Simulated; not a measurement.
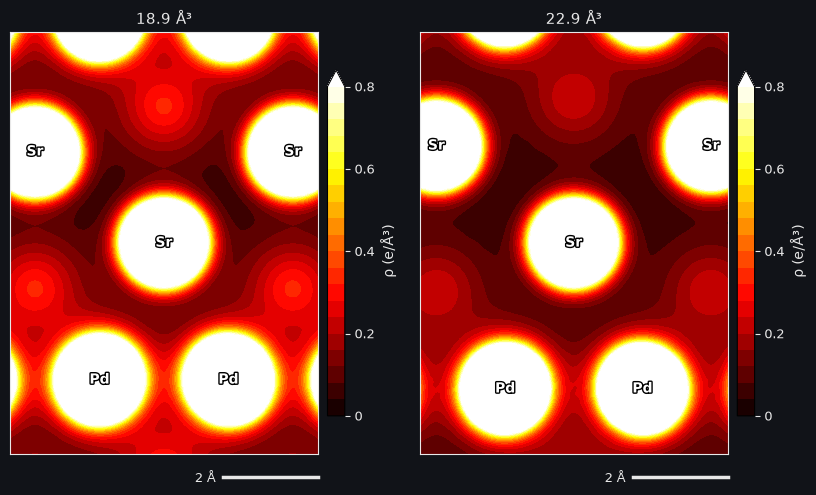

SrPd2. The valence electron density of cells scaled evenly to different volumes (given per atom above each panel), on the (11̄0) plane of each (indices in the axes of the cell below), at one length scale and on one colour scale.

Computed with an electronic-structure code, DFT PBE, scalar-relativistic, plane waves, PAW.

Core electrons are frozen (PAW), and the valence fields are smoothed inside the atomic spheres.

The largest cell:

```
CELL_PARAMETERS angstrom
0.00000 4.09351 4.09351
4.09351 0.00000 4.09351
4.09351 4.09351 0.00000
ATOMIC_POSITIONS crystal
Sr 0.50000 0.50000 0.50000
Sr 0.75000 0.75000 0.75000
Pd 0.12500 0.12500 0.12500
Pd 0.62500 0.12500 0.12500
Pd 0.12500 0.12500 0.62500
Pd 0.12500 0.62500 0.12500
```

| volume (Å³/atom) | Pd–Pd contact in the plane (Å) | ρ at its midpoint (e/Å³) | pressure (GPa) | 
| --- | --- | --- | --- |
| 18.92 | 2.717 | 0.323 | 9.6 | 
| 22.03 | 2.859 | ? | ? | 
| 22.86 | 2.895 | 0.235 | −6.1 | 

### What values belong in the row with question marks?

Over the known rows ln ρ falls by 1.79 per Å of Pd–Pd distance (the line through the two), which gives 0.251 e/Å³ at 2.859 Å; the calculation gives 0.251 e/Å³. For the pressure, a straight line in volume between the neighbouring rows gives −2.8 GPa; the calculation gives −4.1, lower because pressure rises ever faster on compression.

Run times: 3 timed runs behind this (PBE single point; inputs of 6 atoms) took 14 to 17 s of wall time each, on one thread of Arm Neoverse V1. Launch command: `dft run input.yaml --threads 1 --pin off --max-ram 2560MiB --backend cpu --events-out ev --progress --plain --runs-dir out`. The hosts were shared with other jobs. The program was a development build.
